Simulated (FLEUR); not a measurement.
## A series of single points on MoSe2

System: MoSe2 (P6₃/mmc, 6 atoms in the cell).
Method: Kohn-Sham DFT of a periodic cell, revPBE, all-electron, no spin polarisation (FLEUR MaX-R8.1 (patched build s14)).

The 5 runs differ only in the geometry, by an even scaling of the cell at fixed fractional positions. The structure derives from an entry of the Crystallography Open Database.

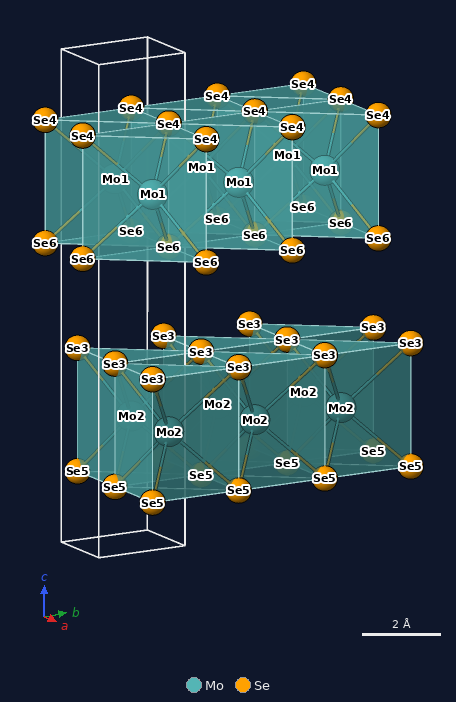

Figure 1. The structure of run 3 (polyhedral view of the cell of the calculation, repeated 2 × 3 × 1, seen slightly off an axis; polyhedra are completed across the faces of the cell; atoms are numbered from 1 in the order of the input).

**Input of run 3**
```
<?xml version="1.0" encoding="UTF-8" standalone="no"?>
<fleurInput fleurInputVersion="0.39">
   <comment>
      MoSe2                                                                                               
   </comment>
   <calculationSetup>
      <cutoffs Kmax="4.12" Gmax="12.8" GmaxXC="12.8" numbands="0"/>
      <scfLoop itmax="60" minDistance="0.00001" maxIterBroyd="15" imix="Anderson" alpha="0.05" precondParam="0.0" spinf="2.0"/>
      <coreElectrons ctail="T" frcor="F" kcrel="0" coretail_lmax="0"/>
      <xcFunctional name="rpbe" relativisticCorrections="F"/>
      <magnetism jspins="1"/>
      <soc l_soc="F" theta="0.0" phi="0.0" spav="F"/>
      <expertModes spex="0" secvar="F"/>
      <geometryOptimization l_f="F" forcealpha="1.0" forcemix="BFGS" epsdisp="0.00001" epsforce="0.00001"/>
      <ldaU l_linMix="F" mixParam="0.05" spinf="1.0"/>
   </calculationSetup>
   <cell>
      <bzIntegration valenceElectrons="92.0" mode="hist" fermiSmearingEnergy="0.00183747">
         <kPointListSelection listName="default-1"/>
         <!-- k-points included here -->
         <xi:include xmlns:xi="http://www.w3.org/2001/XInclude" href="kpts.xml"> </xi:include>
      </bzIntegration>
      <!-- symmetry operations included here -->
      <xi:include xmlns:xi="http://www.w3.org/2001/XInclude" href="sym.xml"> </xi:include>
      <bulkLattice scale="1.0000000000">
         <bravaisMatrix>
            <row-1>    6.2134194976847992     0.0000000000000000     0.0000000000000000</row-1>
            <row-2>   -3.1067097488423996     5.3809791292828812     0.0000000000000000</row-2>
            <row-3>    0.0000000000000000     0.0000000000000000    24.3774670073399982</row-3>
         </bravaisMatrix>
      </bulkLattice>
   </cell>
   <atomSpecies>
      <species name="Molybdenum (Mo)" element="Mo" atomicNumber="42">
         <mtSphere radius="2.29" gridPoints="781" logIncrement="0.016"/>
         <atomicCutoffs lmax="9" lnonsphr="7"/>
         <electronConfig flipSpins="F">
            <coreConfig>(1s1/2) (2s1/2) (2p1/2) (2p3/2) (3s1/2) (3p1/2) (3p3/2) (3d3/2) (3d5/2)</coreConfig>
            <valenceConfig>(4s1/2) (4p1/2) (4p3/2) (5s1/2) (4d3/2) (4d5/2)</valenceConfig>
            <stateOccupation state="(5s1/2)" spinUp="0.500000" spinDown="0.500000"/>
            <stateOccupation state="(4d3/2)" spinUp="1.000000" spinDown="1.000000"/>
            <stateOccupation state="(4d5/2)" spinUp="1.500000" spinDown="1.500000"/>
         </electronConfig>
         <energyParameters s="5" p="5" d="4" f="4"/>
         <lo type="SCLO" l="0" n="4" eDeriv="0"/>
         <lo type="SCLO" l="1" n="4" eDeriv="0"/>
         <lo type="SCLO" l="1" n="4" eDeriv="1"/>
         <lo type="SCLO" l="2" n="4" eDeriv="2"/>
         <lo type="SCLO" l="3" n="4" eDeriv="2"/>
      </species>
      <species name="Selenium (Se)" element="Se" atomicNumber="34">
         <mtSphere radius="1.94" gridPoints="661" logIncrement="0.019"/>
         <atomicCutoffs lmax="8" lnonsphr="6"/>
         <electronConfig flipSpins="F">
            <coreConfig>(1s1/2) (2s1/2) (2p1/2) (2p3/2) (3s1/2) (3p1/2) (3p3/2)</coreConfig>
            <valenceConfig>(3d3/2) (3d5/2) (4s1/2) (4p1/2) (4p3/2)</valenceConfig>
            <stateOccupation state="(4p1/2)" spinUp="0.666667" spinDown="0.666667"/>
            <stateOccupation state="(4p3/2)" spinUp="1.333333" spinDown="1.333333"/>
         </electronConfig>
         <energyParameters s="4" p="4" d="4" f="4"/>
         <lo type="SCLO" l="2" n="3" eDeriv="0"/>
         <lo type="SCLO" l="0" n="4" eDeriv="2"/>
         <lo type="SCLO" l="1" n="4" eDeriv="2"/>
         <lo type="SCLO" l="3" n="4" eDeriv="2"/>
      </species>
   </atomSpecies>
   <atomGroups>
      <atomGroup species="Molybdenum (Mo)">
         <relPos label="                   1">-1.000/3.000 1.000/3.000 -1.000/4.000</relPos>
         <relPos label="                   2">1.000/3.000 -1.000/3.000 1.000/4.000</relPos>
         <force calculate="T" relaxXYZ="TTT"/>
      </atomGroup>
      <atomGroup species="Selenium (Se)">
         <relPos label="                   3">-1.000/3.000 1.000/3.000 3.000/8.000</relPos>
         <relPos label="                   4">1.000/3.000 -1.000/3.000 -1.000/8.000</relPos>
         <relPos label="                   5">-1.000/3.000 1.000/3.000 1.000/8.000</relPos>
         <relPos label="                   6">1.000/3.000 -1.000/3.000 -3.000/8.000</relPos>
         <force calculate="T" relaxXYZ="TTT"/>
      </atomGroup>
   </atomGroups>
   <output dos="F" band="F" slice="F">
      <checks vchk="F" cdinf="F"/>
      <bandDOS minEnergy="-.5*Htr" maxEnergy="0.5*Htr" sigma="0.015" storeEVData="T"/>
      <vacuumDOS vacdos="F" integ="F" star="F" nstars="0" locx1="0.0" locy1="0.0" locx2="0.0" locy2="0.0" nstm="0" tworkf="0.0"/>
      <unfoldingBand unfoldBand="F" supercellX="1" supercellY="1" supercellZ="1"/>
      <plotting iplot="0" polar="F">
         <plot TwoD="T" vec1="  1.0  0.0  0.0" vec2="  0.0  1.0  0.0" vec3="  0.0  0.0  1.0" zero="  0.0  0.0  0.0" file="plot"/>
      </plotting>
      <chargeDensitySlicing numkpt="0" minEigenval="0.0" maxEigenval="0.0" nnne="0" pallst="F"/>
      <specialOutput eonly="F"/>
      <magneticCircularDichroism mcd="F" energyLo="-10.0" energyUp="0.0"/>
   </output>
  <!-- We include the file relax.xml here to enable relaxations (see documentation) -->
  <xi:include xmlns:xi="http://www.w3.org/2001/XInclude" href="relax.xml"> <xi:fallback/> </xi:include>
</fleurInput>
```

Command:
```bash
inpgen -f crystal.txt -profile fastHighL; fleur
```

Run 2 has the same physical settings and fractional positions; its lattice vectors (Å) are:
```
   3.243562    0.000000    0.000000
  -1.621781    2.809007    0.000000
   0.000000    0.000000   12.725654
```

**Results, with one run withheld**

```tsv
run	volume per atom (Å³)	free energy per atom, from the lowest run given (meV)	gap on the mesh (eV)
1	18.922	153.48	0.90
2	19.324	?	?
3	20.129	42.70	0.90
4	20.935	8.19	0.89
5	21.337	0.00	0.89
```

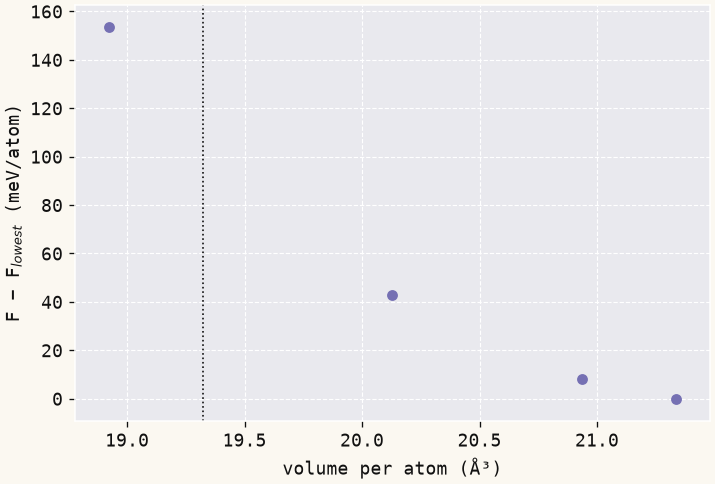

Figure 2. Free energy per atom of the runs given; the dotted line marks run 2.

Estimate the energy of run 2 from the others.

A quadratic polynomial in V^(−2/3) (the Birch–Murnaghan form), fitted to the 4 runs given, misses them by at most 0.26 meV per atom. With x = V^(−2/3) − 0.13440 Å⁻², it reads F = 33.335 + 12067 x + 1.0299e+06 x² (meV per atom). At run 2 it gives 107.81 meV per atom, and the run itself gives 107.54. The fit has no minimum inside this range.

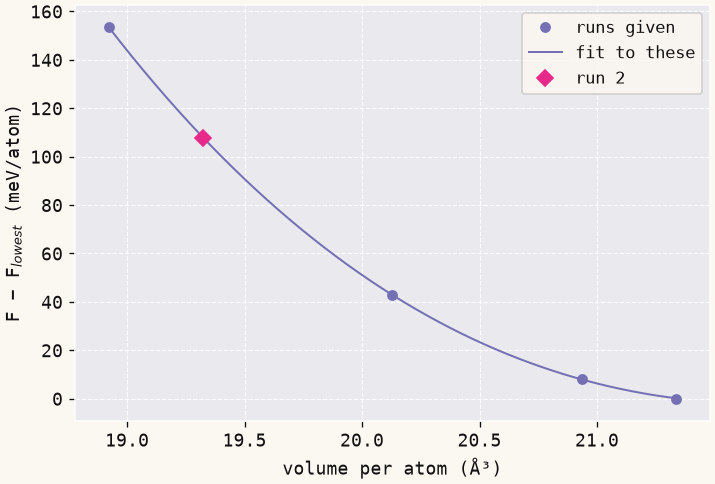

Figure 3. The fit and the withheld run.

**Output (run 2)**
```
Welcome to FLEUR        (www.flapw.de)
      MaX-Release 8.1          (www.max-centre.eu)

 ========== k-point set info ==========
 Selected k-point list: default-1
 k-point list type: mesh
 9 x 9 x 2
 Number of k points: 24

 ------------Calculation Setup---------------------------
 Number of OMP-threads    :            1
 Number of basis functions:         1148
 Approximate size of matrices (H+S) per k-point:         0.020 GB
 --------------------------------------------------------

 Iteration:     1   Distance:      11.20713532 me/bohr^3

 Iteration:     2   Distance:       9.69084160 me/bohr^3

 Iteration:     3   Distance:       4.80974539 me/bohr^3

 Iteration:     4   Distance:       4.91745419 me/bohr^3

 Iteration:     5   Distance:       3.32338987 me/bohr^3

 Iteration:     6   Distance:       2.09323066 me/bohr^3

 Iteration:     7   Distance:       1.69745994 me/bohr^3

 Iteration:     8   Distance:       0.22780578 me/bohr^3

 Iteration:     9   Distance:       0.27853966 me/bohr^3

 Iteration:    10   Distance:       0.03308220 me/bohr^3

 Iteration:    11   Distance:       0.02655642 me/bohr^3

 Iteration:    12   Distance:       0.00648208 me/bohr^3

 Iteration:    13   Distance:       0.00097976 me/bohr^3

 Iteration:    14   Distance:       0.00052480 me/bohr^3

 Iteration:    15   Distance:       0.00014420 me/bohr^3

 Iteration:    16   Distance:       0.00011693 me/bohr^3

 Iteration:    17   Distance:       0.00007974 me/bohr^3

 Iteration:    18   Distance:       0.00002284 me/bohr^3

 Iteration:    19   Distance:       0.00000596 me/bohr^3

 ********************************************************************
 Run finished successfully
 Stop message:
   all done
 ********************************************************************
```

Cost: 5 timed runs behind this (revPBE equation of state; inputs of 6 atoms) took 2.5 to 3.2 min of wall time each (median 2.7 min), on one thread of Intel Xeon Platinum 8488C (Sapphire Rapids). The hosts were shared, so the times are rough.
